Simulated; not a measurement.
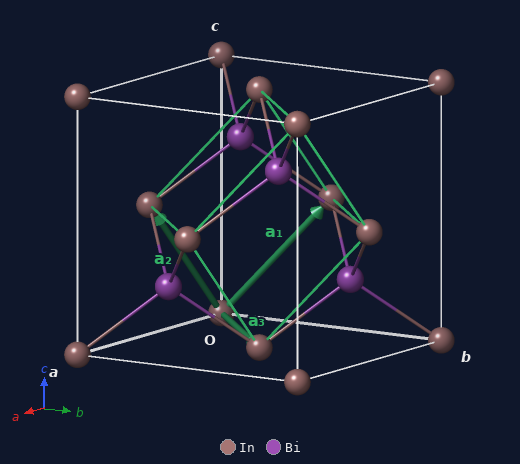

The conventional cell (thin) and a primitive cell (coloured, vectors a₁, a₂, a₃). Crystal: InBi, the input geometry of an electronic-structure calculation (not necessarily at equilibrium). The drawing is computed from the coordinates (standard cell, symmetry found to 0.002 Å).

a = 6.767 Å, b = 6.767 Å, c = 6.767 Å, α = 90.00°, β = 90.00°, γ = 90.00°.

Q: What is the centring, and how are the primitive vectors built?

A: F, face-centred cubic, with lattice points at (0, 0, 0), (1/2, 1/2, 0), (1/2, 0, 1/2), (0, 1/2, 1/2). a₁ = 1/2 b + 1/2 c; a₂ = 1/2 a + 1/2 c; a₃ = 1/2 a + 1/2 b.

Q: Give the primitive cell's size and content.

A: Edges 4.785, 4.785, 4.785 Å; angles 60.00°, 60.00°, 60.00°; volume 77.47 Å³, 1/4 of the conventional cell; 2 of its 8 atoms.

Timing: the PBEsol single point behind this (2 atoms in its input) needed 4.4 s on one thread (processor not recorded). The program was a development build.
